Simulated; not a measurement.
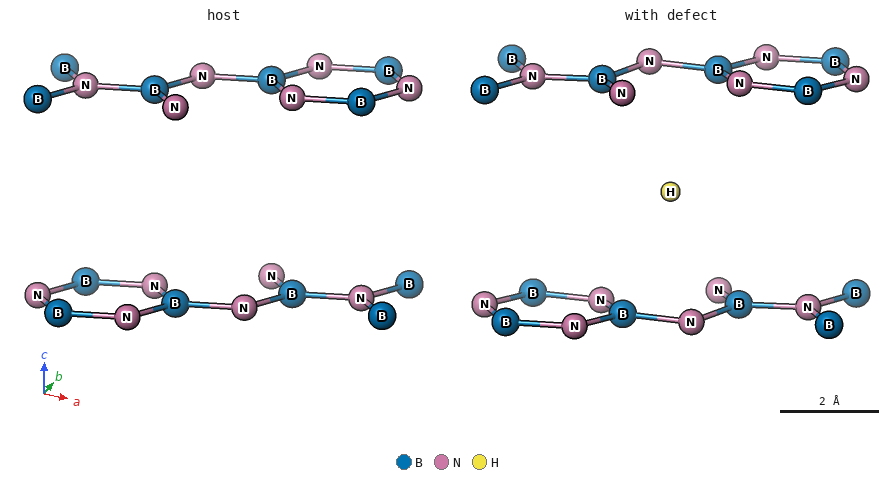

Left: perfect BN. Right: the same region with one point defect, after relaxing the atoms in a supercell of 48 sites. A ball-and-stick model of the atoms within 4.6 Å of one point, in a slice 3.4 Å thick across the line of sight, seen slightly off an axis.

The calculation used DFT PBE, scalar-relativistic, plane waves, PAW. (plane-wave cutoff 420 eV; k-point mesh 3 × 3 × 3; occupations gaussian; smearing width 0.01 eV; no spin polarisation) The cell is small and the k-mesh coarse, so the numbers are rough. A uniform background neutralises the charged cell. The axes drawn are those of the host's conventional cell.

What kind of defect was made?

Answer. An extra hydrogen atom is put between the host's atoms (an interstitial).

The charge state of the cell is −1.

What does the relaxation do around it?

Answer. The H atom starts with 6 N at 2.54 Å, 6 B at 2.54 Å around its place and ends with 6 B at 2.72 Å, 6 N at 2.80 Å. Of the host's atoms, a nitrogen atom moves furthest from its site, by 0.31 Å.

Wall-clock times, where recorded: PBE single point (48 atoms), 11 s on 4 threads of Arm Neoverse V1; PBE relaxation (49 atoms), 2.7 min on 4 threads of Arm Neoverse N1. The times give a sense of scale, and aren't a controlled comparison. The machines were shared, and the program was a development build.
